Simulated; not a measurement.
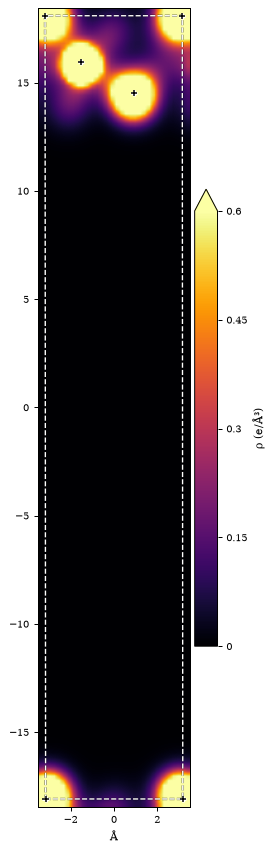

The valence electron density on a plane through atoms (crosses mark nuclei in the plane).

Theory: DFT PBE+D3(BJ), scalar-relativistic, plane waves, PAW.

Candidates:
A. Zr4HS8F (slab), a = 7.27 Å, b = 7.27 Å, c = 21.17 Å, α = 90.00°, β = 90.00°, γ = 120.00°. 
B. Te2Mo, a = 6.34 Å, b = 3.39 Å, c = 36.18 Å, α = 90.00°, β = 90.04°, γ = 90.00°. Space group P2₁/m; a cell that goes back to a database of computed crystals (as listed there, or changed since), not necessarily the ambient phase; computed without spin polarisation.
C. ZrS2 (slab), a = 7.27 Å, b = 7.27 Å, c = 21.17 Å, α = 90.00°, β = 90.00°, γ = 120.00°. 

**Which system is this?**

Candidate B: Te2Mo on the (010) plane of the conventional cell, which holds Te and Mo. Te–Mo (2.71 Å): the density is about 0.43 e/Å³ at the midpoint. Te–Mo (2.82 Å): ρ at the midpoint is about 0.4 e/Å³.

Wall time of the runs: PBE+D3(BJ) single point (2 runs, 12 to 14 atoms), 16 to 21 s each on 2 threads of Arm Neoverse V2; PBE+D3(BJ) cell relaxation (6 atoms), 3.4 min on 2 threads of Arm Neoverse V1. Each time covers all that its run computed. The hosts were shared, and the program was a development build.
